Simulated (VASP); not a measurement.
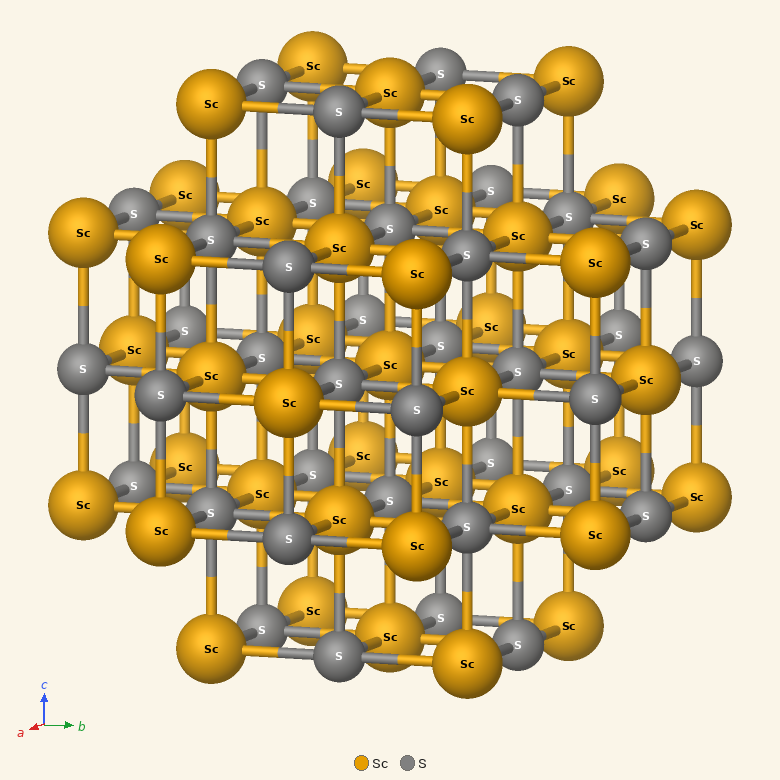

System ScS (space group Fm-3m, No. 225); source of the atomic positions: an entry of the Crystallography Open Database, as set up for an electronic-structure calculation.

Bonds are taken as S–Sc below 2.9 Å; no other contact counts. Simplification: prune 0- and 1-connected atoms, fold 2-connected ones into links.

Question: What kind of net remains, and which atoms are its nodes?

Answer: A uninodal 6-connected, three-periodic net: Sc and S are 6-connected nodes.

Question: Name the underlying net.

Answer: It is the pcu net, known from NaCl, ReO3 and the B-X framework of perovskite.

Question: Is the net interpenetrated?

Answer: It is a single net, without interpenetration.

Question: How many nodes does the smallest cycle have?

Answer: Four.

Question: Give the point symbol of each node (shortest cycle at each angle).

Answer: Sc and S: 4^12.6^3.

The simplified net, drawn on the atoms' positions. Nodes are coloured by element. Short stubs are edges that leave the cut-out.

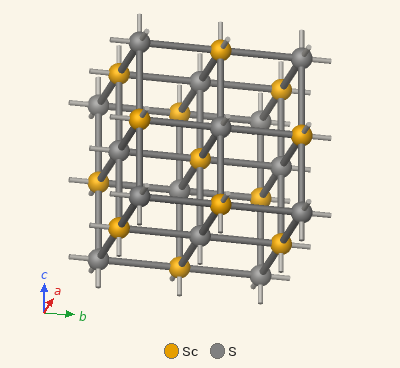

Run time: the PBE single point behind this (2 atoms in its input) took 15 s of wall time on one MPI rank of Intel Xeon Platinum 8488C (Sapphire Rapids). The command was `mpirun -np 1 vasp_std > vasp.out`. The host was shared with other jobs.
